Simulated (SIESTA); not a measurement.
## Energy of SnTe along an even scaling of the cell

System: SnTe (2 atoms in the cell).
Method: Kohn-Sham DFT of a periodic cell, PBE, PseudoDojo 0.4 standard, converted to PSML, no spin polarisation (SIESTA 5.4.2).

The 7 runs differ only in the geometry, by an even scaling of the cell at fixed fractional positions. The structure derives from a Materials Project entry.

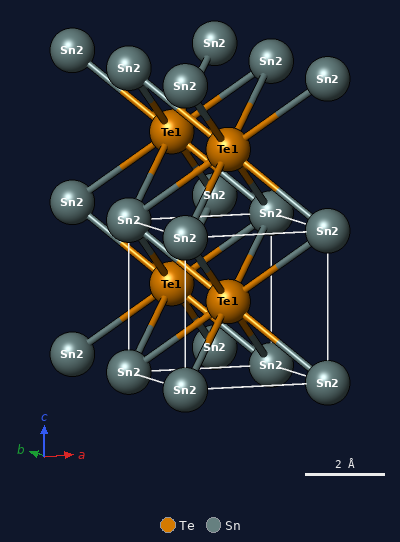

Figure 1. The structure of run 4 (ball-and-stick view of the cell of the calculation, repeated 1 × 2 × 2, seen slightly off an axis; atoms are numbered from 1 in the order of the input).

**The input of run 4**
```
SystemName                      SnTe
SystemLabel                     SnTe
NumberOfSpecies                 2
NumberOfAtoms                   2
%block ChemicalSpeciesLabel
  1  52 Te
  2  50 Sn
%endblock ChemicalSpeciesLabel
%include structure.fdf

%block kgrid.MonkhorstPack
    7   0   0  0.0
    0   7   0  0.0
    0   0   7  0.0
%endblock kgrid.MonkhorstPack
XC.Functional                   GGA
XC.Authors                      PBE
PAO.BasisSize                   DZP
PAO.EnergyShift                 0.002 Ry
Mesh.Cutoff                     500 Ry
OccupationFunction              FD
ElectronicTemperature           0.05 eV
MaxSCFIterations                120
SCF.MustConverge                false
SCF.Mixer.Method                Pulay
SCF.Mixer.Weight                0.25
SCF.Mixer.History               8
SCF.DM.Tolerance                5.0e-05
SCF.H.Tolerance                 1.0e-03 eV
WriteForces                     true
Charge.Mulliken                 end
```

**File structure.fdf of run 4**
```
LatticeConstant                 1.0 Ang
%block LatticeVectors
     3.9047000000     0.0000000000     0.0000000000
     0.0000000000     3.9047000000     0.0000000000
     0.0000000000     0.0000000000     3.9047000000
%endblock LatticeVectors
AtomicCoordinatesFormat         Fractional
%block AtomicCoordinatesAndAtomicSpecies
     0.5000000000     0.5000000000     0.5000000000  1  Te
     0.0000000000     0.0000000000     0.0000000000  2  Sn
%endblock AtomicCoordinatesAndAtomicSpecies
```

Command:
```bash
siesta < SnTe.fdf > SnTe.out 2>&1
```

Lattice vectors (Å) and fractional positions of run 4:
```
   3.904700    0.000000    0.000000
   0.000000    3.904700    0.000000
   0.000000    0.000000    3.904700
Te  0.500000  0.500000  0.500000
Sn  0.000000  0.000000  0.000000
```

Run 3 differs from it as follows:
```diff
-     3.9047000000     0.0000000000     0.0000000000
-     0.0000000000     3.9047000000     0.0000000000
-     0.0000000000     0.0000000000     3.9047000000
+     3.8784931701     0.0000000000     0.0000000000
+     0.0000000000     3.8784931701     0.0000000000
+     0.0000000000     0.0000000000     3.8784931701
```

**Results, with one run withheld**

```csv
run,volume per atom (Å³),"free energy per atom, from the lowest run given (meV)",pressure (GPa)
1,27.981,15.52,2.84
2,28.576,6.83,1.85
3,29.172,?,?
4,29.767,0.00,0.16
5,30.362,0.53,−0.46
6,30.958,3.50,−1.10
7,31.553,8.48,−1.55
```

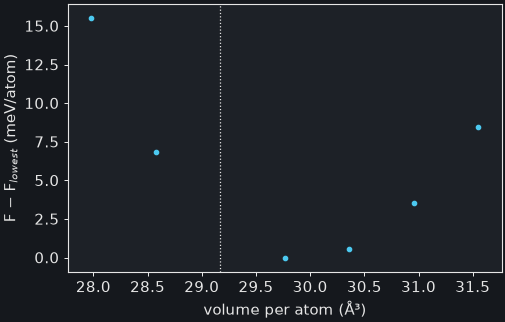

Figure 2. Free energy per atom of the runs given; the dotted line marks run 3.

What should run 3 give?

A cubic polynomial in V^(−2/3) (the Birch–Murnaghan form), fitted to the 6 runs given, misses them by at most 0.10 meV per atom. With x = V^(−2/3) − 0.10399 Å⁻², it reads F = −0.14544 + 244.21 x + 6.7772e+05 x² + 8.287e+06 x³ (meV per atom). At run 3 it gives 1.86 meV per atom, and the run itself gives 1.82. The slope of the fit gives a pressure −dF/dV of 0.92 GPa there, and the run prints 0.88 GPa. The fit has its minimum at 29.898 Å³ per atom, where V d²F/dV² gives 34.6 GPa: the bulk modulus at this level, since symmetry fixes the shape and the positions.

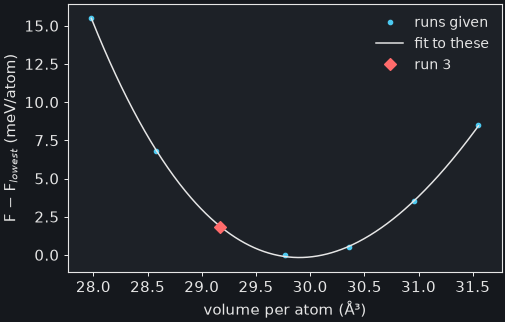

Figure 3. The fit and the withheld run.

**Some lines of the output (run 3)**
```
[...]
outcell: Cell volume (Ang**3)        :     58.3430
stepf: Fermi-Dirac step function
siesta: Etot    =     -4997.159525
siesta: FreeEng =     -4997.178150
        iscf     Eharris(eV)        E_KS(eV)     FreeEng(eV)     dDmax    Ef(eV) dHmax(eV)
siesta: E_KS(eV) =            -4997.3059
siesta: E_KS - E_eggbox =     -4997.3059
siesta: Etot    =     -4997.305889
siesta: FreeEng =     -4997.324432
siesta:         Fermi =      -4.510728
siesta: Cell volume =         58.343045 Ang**3
    Orbital volume contribution        =           2.691651 eV
```

Notes: Points of doubt noted for this run: mulliken charges of long orbitals. With a small basis of atomic orbitals these values can differ much from converged plane-wave results.

Timing: 7 timed runs behind this (PBE single point; inputs of 2 atoms) took 34 to 39 s of wall time each (median 36 s), on one thread of Arm Neoverse V1. Launch command of the longest: `siesta SnTe.fdf > SnTe.out 2>&1`. The hosts were shared with other jobs.
